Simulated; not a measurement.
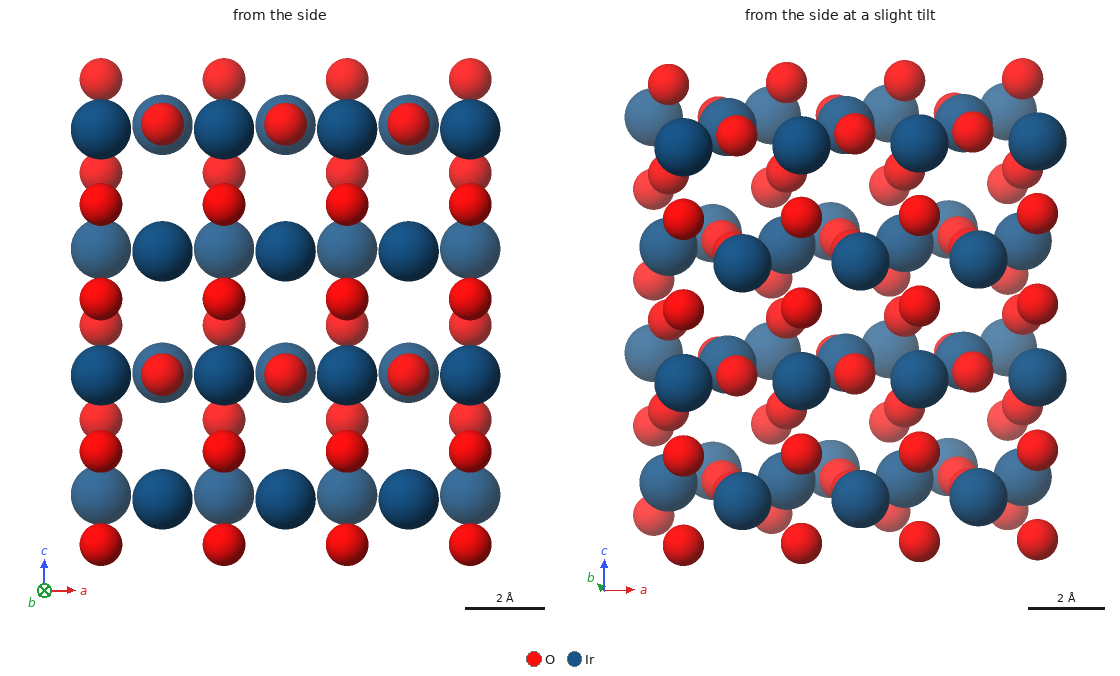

A spheres-only picture of a periodic slab, seen from the side and from the side at a slight tilt. The surface normal points up in side views; the vacuum is left out. 3×1 cells are drawn in the plane, with atoms at the edges repeated.

The cell holds 8 Ir, 16 O. The slab was cut from bulk IrO2 (P4_2/mnm).

> Are the two faces alike, and what ends them?

The top face ends in O, the bottom face in O. The two faces are alike.

> What is its extent along the surface normal?

About 12 Å from the lowest to the highest atom.

> Count the planes and say what each contains, starting at the top.

Twelve planes: O / IrO / O / O / IrO / O / O / IrO / O / O / IrO / O.

> Which crystal face is exposed?

(1 1 0).

Level of theory and settings: DFT PBEsol, scalar-relativistic, plane waves, PAW, a basis cut at 420 eV, k-mesh 11×6×1, Gaussian smearing of 0.1 eV, no spin polarisation.

> What work functions does the calculation give?

6.01 eV on both faces.

The structure was taken from a structure based on an entry of the Crystallography Open Database, from which, or from its relaxed cell, a slab was cut. The atoms were relaxed in a fixed cell with DFT PBEsol, scalar-relativistic, plane waves, PAW.

The PBEsol relaxation behind this (24 atoms in its input) took 3 min of wall time on 2 threads of AMD EPYC 9R45 (Zen 5), with a peak memory of 2 GiB. Command: `dft run input.yaml --threads 2 --pin off --max-ram 5120MiB --backend cpu --events-out ev --progress --plain --runs-dir out`. The host was shared, so the time is rough. The program was a development build.
